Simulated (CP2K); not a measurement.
# A series of single points on BN

System: BN (R3m, 2 atoms in the cell).
Method: Kohn-Sham DFT of a periodic cell, PBE, GTH-PBE with UZH-TZVP basis, no spin polarisation (CP2K 2026.2).

The 6 runs differ only in the geometry, by an even scaling of the cell at fixed fractional positions. The structure derives from a Materials Project entry.

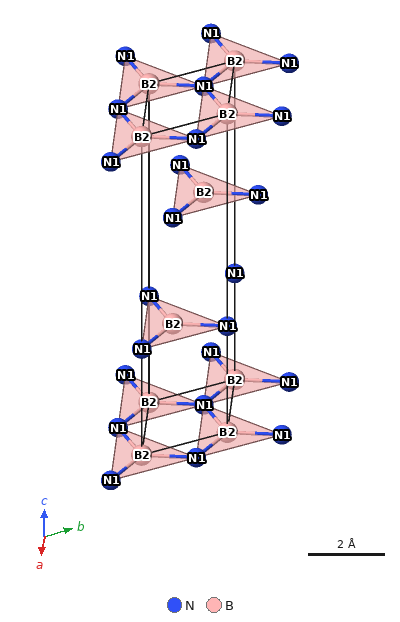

Figure 1. The structure of run 4 (polyhedral view of the cell 3 times as large as that of the calculation, set on its symmetry axes, seen at an oblique angle; polyhedra are completed across the faces of the cell; atoms are numbered from 1 in the order of the input).

## Input of run 4
```
&GLOBAL
  PROJECT bn_eos
  RUN_TYPE ENERGY_FORCE
  PRINT_LEVEL LOW
&END GLOBAL
&FORCE_EVAL
  METHOD QS
  STRESS_TENSOR ANALYTICAL
  &DFT
    BASIS_SET_FILE_NAME BASIS_MOLOPT_UZH
    POTENTIAL_FILE_NAME POTENTIAL_UZH
    WFN_RESTART_FILE_NAME previous-RESTART.kp
    &MGRID
      CUTOFF 450
      REL_CUTOFF 60
      NGRIDS 4
    &END MGRID
    &QS
      METHOD GPW
      EPS_DEFAULT 1.0E-10
    &END QS
    &KPOINTS
      SCHEME MONKHORST-PACK 12 12 12
      GAMMA_CENTERED T
      SYMMETRY T
      SYMMETRY_BACKEND SPGLIB
    &END KPOINTS
    &SCF
      SCF_GUESS RESTART
      EPS_SCF 1.0E-6
      MAX_SCF 100
      ADDED_MOS 10
      CHOLESKY OFF
      EPS_EIGVAL 1.0E-7
      &DIAGONALIZATION ON
        ALGORITHM STANDARD
      &END DIAGONALIZATION
      &MIXING ON
        METHOD BROYDEN_MIXING
        ALPHA 0.4
        BETA 1.5
        NBUFFER 8
      &END MIXING
      &SMEAR ON
        METHOD FERMI_DIRAC
        ELECTRONIC_TEMPERATURE [K] 580.226
      &END SMEAR
    &END SCF
    &XC
      &XC_FUNCTIONAL
        &GGA_X_PBE
        &END GGA_X_PBE
        &GGA_C_PBE
        &END GGA_C_PBE
      &END XC_FUNCTIONAL
    &END XC
    &PRINT
      &KPOINTS ON
      &END KPOINTS
      &MULLIKEN ON
      &END MULLIKEN
      &MO ON
        ENERGIES T
        OCCUPATION_NUMBERS T
        &EACH
          QS_SCF 0
        &END EACH
        ADD_LAST NUMERIC
      &END MO
    &END PRINT
  &END DFT
  &SUBSYS
    &CELL
      ABC 3.6936004732 3.6936004732 3.6936004733
      ALPHA_BETA_GAMMA 39.8719867690 39.8719867698 39.8719867691
      PERIODIC XYZ
    &END CELL
    &COORD
      SCALED
      N   0.6672382000 0.6672382000 0.6672382000
      B   0.0003288000 0.0003288000 0.0003288000
    &END COORD
    &KIND N
      BASIS_SET TZVP-MOLOPT-PBE-GTH-q5
      POTENTIAL GTH-PBE-q5
    &END KIND
    &KIND B
      BASIS_SET TZVP-MOLOPT-PBE-GTH-q3
      POTENTIAL GTH-PBE-q3
    &END KIND
    &PRINT
      &ATOMIC_COORDINATES ON
      &END ATOMIC_COORDINATES
      &CELL ON
      &END CELL
    &END PRINT
  &END SUBSYS
  &PRINT
    &FORCES ON
    &END FORCES
    &STRESS_TENSOR ON
    &END STRESS_TENSOR
  &END PRINT
&END FORCE_EVAL
```

Command:
```bash
OMP_NUM_THREADS=1 cp2k.psmp -i bn_eos.inp -o bn_eos.out
```

Lattice vectors (Å) and fractional positions of run 4:
```
   3.693600    0.000000    0.000000
   2.834760    2.367873    0.000000
   2.834760    1.028183    2.132994
N   0.667238  0.667238  0.667238
B   0.000329  0.000329  0.000329
```

Run 2 has the same physical settings and fractional positions; its lattice vectors (Å) are:
```
   3.619709    0.000000    0.000000
   2.778049    2.320503    0.000000
   2.778049    1.007614    2.090322
```

## Results, with one run withheld

```csv
run,volume per atom (Å³),"free energy per atom, from the lowest run given (meV)",pressure (GPa),gap on the mesh (eV)
1,8.596,41.57,20.48,4.36
2,8.779,?,?,?
3,8.962,8.65,8.80,4.31
4,9.328,0.00,−0.94,4.26
5,9.510,3.54,−5.19,4.24
6,9.693,11.72,−9.08,4.21
```

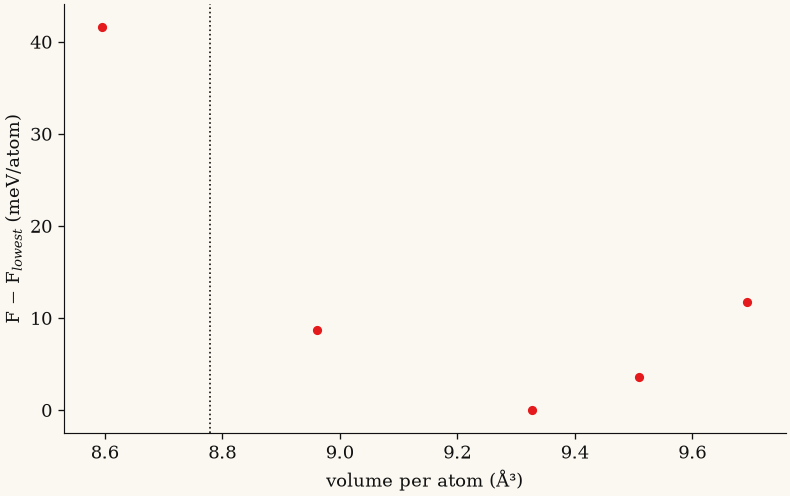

Figure 2. Free energy per atom of the runs given; the dotted line marks run 2.

What should run 2 give?

A cubic polynomial in V^(−2/3) (the Birch–Murnaghan form), fitted to the 5 runs given, misses them by at most 0.01 meV per atom. With x = V^(−2/3) − 0.22770 Å⁻², it reads F = 0.47739 + 823.78 x + 2.9172e+05 x² − 3.8694e+05 x³ (meV per atom). At run 2 it gives 21.80 meV per atom, and the run itself gives 21.84. The slope of the fit gives a pressure −dF/dV of 14.33 GPa there, and the run prints 14.38 GPa. The fit has its minimum at 9.290 Å³ per atom, where V d²F/dV² gives 230 GPa. Cell shape and fractional positions are held, so this is the stiffness under even scaling; the relaxed bulk modulus wasn't computed and can be far lower in a crystal of layers, chains or molecules like this one. The gap on the mesh goes, without turning, from 4.36 eV in run 1 to 4.21 eV in run 6; run 2 has 4.34 eV. These are gaps of this functional on this mesh, which can miss the band edges; they aren't the measured gap.

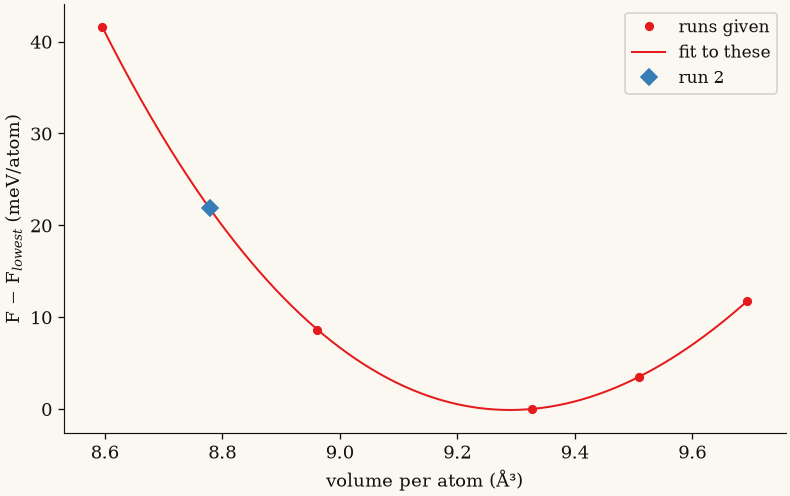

Figure 3. The fit and the withheld run.

## Some lines of the output (run 2)
```
[...]
 MO| Band gap:            0.418202 a.u.         11.379851 eV
 MO| Band gap:            0.417904 a.u.         11.371746 eV
 MO| Band gap:            0.429329 a.u.         11.682624 eV
 MO| Band gap:            0.427525 a.u.         11.633558 eV
 MO| Band gap:            0.364741 a.u.          9.925119 eV
 MO| Band gap:            0.251655 a.u.          6.847873 eV
 MO| Band gap:            0.207381 a.u.          5.643131 eV
 MO| Band gap:            0.278740 a.u.          7.584894 eV
 MO| Band gap:            0.395479 a.u.         10.761534 eV
 MO| Band gap:            0.441602 a.u.         12.016614 eV
 MO| Band gap:            0.449863 a.u.         12.241388 eV
 MO| Band gap:            0.434560 a.u.         11.824977 eV
 MO| Band gap:            0.406200 a.u.         11.053271 eV
 MO| Band gap:            0.417095 a.u.         11.349739 eV
```

Cost: 6 timed runs behind this (PBE single point; inputs of 2 atoms) needed 42 to 50 s of wall time each (median 45 s), on one thread of Intel Xeon Platinum 8488C (Sapphire Rapids). The hosts were shared, so the times are rough.
